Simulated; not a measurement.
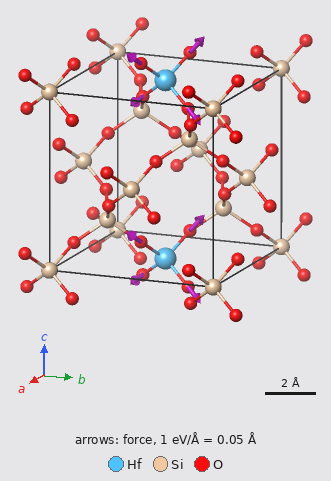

Starting geometry of a defect cell of composition HfSi$_{7}$O$_{16}$ with the computed forces as purple arrows. The picture is a ball-and-stick view of the cell of the calculation, seen slightly off an axis.

Theory: DFT PBE, scalar-relativistic, plane waves, PAW.

Input file:
```yaml
crystal:
  lattice:
    - [5.0262972877, -5.0262972877, 0.0]
    - [-5.0262972877, -5.0262972877, 0.0]
    - [0.0, 0.0, -7.3717413094]
  atoms:
    - { symbol: Hf, position: [0.5, 0.5, 0.0] }
    - { symbol: Si, position: [0.0, 0.5, 0.5] }
    - { symbol: Si, position: [0.0, 1.0, 1.0] }
    - { symbol: Si, position: [0.5, 1.0, 0.5] }
    - { symbol: Si, position: [0.75, 0.25, 0.25] }
    - { symbol: Si, position: [0.25, 0.25, 0.75] }
    - { symbol: Si, position: [0.25, 0.75, 0.25] }
    - { symbol: Si, position: [0.75, 0.75, 0.75] }
    - { symbol: O, position: [0.9212393059, 0.3287606941, 0.375] }
    - { symbol: O, position: [0.4212393059, 0.3287606941, 0.875] }
    - { symbol: O, position: [0.4212393059, 0.8287606941, 0.375] }
    - { symbol: O, position: [0.9212393059, 0.8287606941, 0.875] }
    - { symbol: O, position: [0.8287606941, 0.0787606941, 0.125] }
    - { symbol: O, position: [0.3287606941, 0.0787606941, 0.625] }
    - { symbol: O, position: [0.3287606941, 0.5787606941, 0.125] }
    - { symbol: O, position: [0.8287606941, 0.5787606941, 0.625] }
    - { symbol: O, position: [0.6712393059, 0.4212393059, 0.125] }
    - { symbol: O, position: [0.1712393059, 0.4212393059, 0.625] }
    - { symbol: O, position: [0.1712393059, 0.9212393059, 0.125] }
    - { symbol: O, position: [0.6712393059, 0.9212393059, 0.625] }
    - { symbol: O, position: [0.5787606941, 0.1712393059, 0.375] }
    - { symbol: O, position: [0.0787606941, 0.1712393059, 0.875] }
    - { symbol: O, position: [0.0787606941, 0.6712393059, 0.375] }
    - { symbol: O, position: [0.5787606941, 0.6712393059, 0.875] }
  host:
    lattice:
      - [-2.5131486438, 2.5131486438, 3.6858706547]
      - [2.5131486438, -2.5131486438, 3.6858706547]
      - [2.5131486438, 2.5131486438, -3.6858706547]
    atoms:
      - { symbol: Si, position: [0.0, 0.0, 0.0] }
      - { symbol: Si, position: [0.75, 0.25, 0.5] }
      - { symbol: O, position: [0.375, 0.2174786118, 0.3424786118] }
      - { symbol: O, position: [0.9674786118, 0.625, 0.8424786118] }
      - { symbol: O, position: [0.7825213882, 0.125, 0.1575213882] }
      - { symbol: O, position: [0.875, 0.0325213882, 0.6575213882] }
basis:
  ecutwfc: 420
  xc_grid: 2
kpoints:
  mp_grid: { grid: [2, 2, 2], shift: [0.5, 0.5, 0.5] }
hamiltonian:
  xc: pbe
scf:
  occupations: { method: gaussian, width: 0.02 }
output:
  forces: true
  stress: false
  eigenvalues: true
  charged_corrections: { defect_position: [0.5, 0.5, 0.0] }
  write_density: true
  write_potential: true
  elf: true
  volumetric_format: npy
relax:
  adjacent_minimum: "off"
  f_tol: 0.03
  max_steps: 40
```

Command:
```bash
dft run input.yaml --threads 8 --pin off --max-ram 16384MiB --backend cpu --events-out ev --progress --plain --runs-dir out
```

What follows when this structure is relaxed?

It isn't relaxed: the largest force vector, on O atoms, is 18.86 eV/Å. The final displacements follow the starting forces only in part (cosine between the two patterns 0.51). The largest moves, 0.41 Å, are those of O10, O15, O17 and O24. O10 goes along [1 −2 −1]. Largest moves by element: O 0.41 Å, Si 0.19 Å. Hf stays in place. The cell stays as it was. Some distances before and after: Hf1–O10 1.626 → 1.938 Å, Si5–O21 1.626 → 1.640 Å, Si3–O12 1.626 → 1.617 Å, Si2–O16 1.626 → 1.633 Å. Among the angles between lasting bonds that change: Hf1–O10–Si6 146.8° → 130.2°, Si4–O21–Si5 146.8° → 139.6°, O14–Si4–O20 111.0° → 117.2°. After 6 geometry steps the energy has fallen by 9.358 eV per cell of the calculation. Largest force component: 15 eV/Å at the start, 0.0026 eV/Å at the end.

Limits of the set-up: the periodic images lie only 7.1 Å apart, so the values are limited by the cell's size.

Cost: the PBE relaxation behind this (24 atoms in its input) took 6.2 s of wall time on 8 threads of Intel Xeon 6975P-C (Granite Rapids), with a peak memory of 0.62 GiB. The machine was shared with other jobs. The program was a development build.
